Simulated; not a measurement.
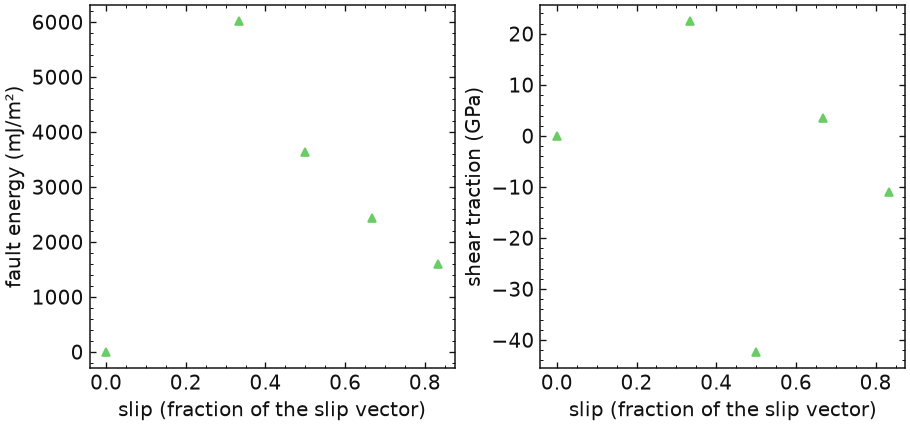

The plot gives the computed fault energy and shear traction against slip for AlGaAs₂, space group R3m (No. 160).

The given structure:
```xyz
12
Lattice="2.0059 -3.4743 0.0000 2.0059 -1.1581 -6.5503 10.0295 3.4743 0.0000" Properties=species:S:1:pos:R:3 pbc="T T T"
Al    2.9672   -0.3619   -0.0059
Al    6.9790   -0.3619   -0.0059
Al   10.9909   -0.3619   -0.0059
Ga    2.9672   -2.6781   -3.2710
Ga    4.9731    0.7963   -3.2710
Ga    8.9850    0.7963   -3.2710
As   10.9909    1.9544   -4.0966
As    4.9731   -1.5200   -4.0966
As    8.9850   -1.5200   -4.0966
As    2.9672   -2.6781   -0.8143
As    4.9731    0.7963   -0.8143
As    8.9850    0.7963   -0.8143
```

Calculation: rigid slide of a crystal across a plane by tilting cell vector c, one fault a cell, unrelaxed, by plane-wave density functional theory with PAW datasets, free energies less that of the undisturbed cell; scalar-relativistic. Level: r2SCAN, no spin polarisation.

- wave cutoff: 500 eV
- k mesh: 7×4×3
- occupations: Gaussian
- smearing width: 0.05 eV
- k shift: (0, 0, 0) (mesh steps)
- start: relaxed
- height of the cut: 0 (fraction of cell vector c)
- slip vector: (1, 1) (multiples of cell vectors a and b)

The point at slip 0.1667 is left out of the plot. What does the calculation give there?

```
slip (fraction of the slip vector)  fault energy (mJ/m²)  shear traction (GPa)
                            0.1667                5471.1                 49.65
```

Keep in mind: gap closes along the scan on a mesh chosen for the insulator; odd k mesh can miss points on the zone edge.

Timing: 6 of the runs behind this (r2SCAN single point; inputs of 12 atoms) took 40 to 70 s of wall time each (median 48 s), on 2 threads of Intel Xeon 6975P-C (Granite Rapids). Launch command: `dft run input.yaml --threads 2 --pin off --max-ram 5120MiB --backend cpu --events-out ev --progress --plain --runs-dir out`. The hosts were shared with other jobs. The program was a development build.
